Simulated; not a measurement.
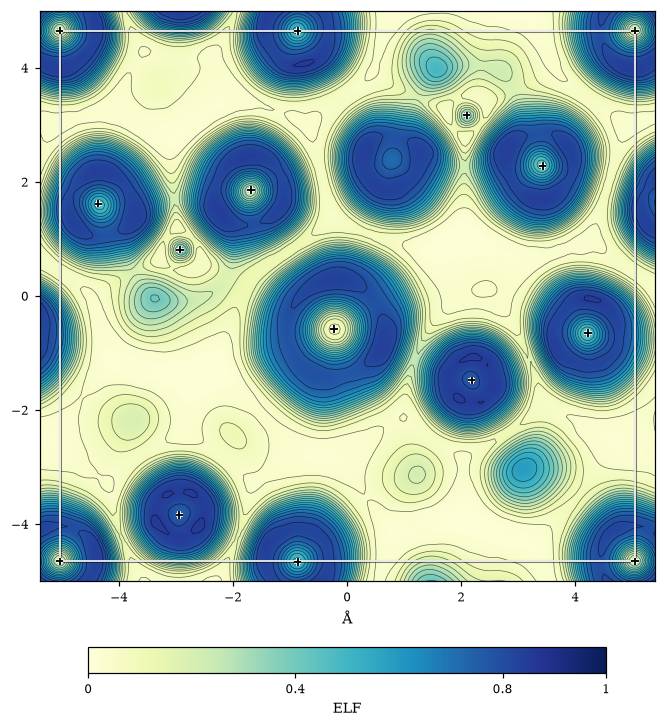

The electron localisation function on a plane through atoms (crosses mark nuclei in the plane).

Theory: DFT PBEsol, scalar-relativistic, plane waves, PAW.

Candidates:
A. Mg15InO16 (cell charge +1, with a compensating background) (cell with a defect), a = 7.30 Å, b = 7.30 Å, c = 7.30 Å, α = 109.47°, β = 109.47°, γ = 109.47°. 
B. CdTe, a = 6.49 Å, b = 6.49 Å, c = 6.49 Å, α = 90.00°, β = 90.00°, γ = 90.00°. Space group F-43m; a structure from a database of computed crystals, not necessarily the ambient phase.
C. Hf6Si6SeO23 (cell with a defect), a = 6.58 Å, b = 6.58 Å, c = 10.09 Å, α = 109.04°, β = 109.04°, γ = 90.00°. 

**Which system is this?**

Candidate C: Hf6Si6SeO23 on the (110) plane of the calculation cell, which holds Hf, Si, Se and O.

Time and hardware: 3 timed runs behind this (inputs of 2 to 36 atoms) took 2.9 to 64 s of wall time each, on 8 threads of Arm Neoverse V1 or Arm Neoverse V2. The hosts were shared, so the times are rough. The program was a development build.
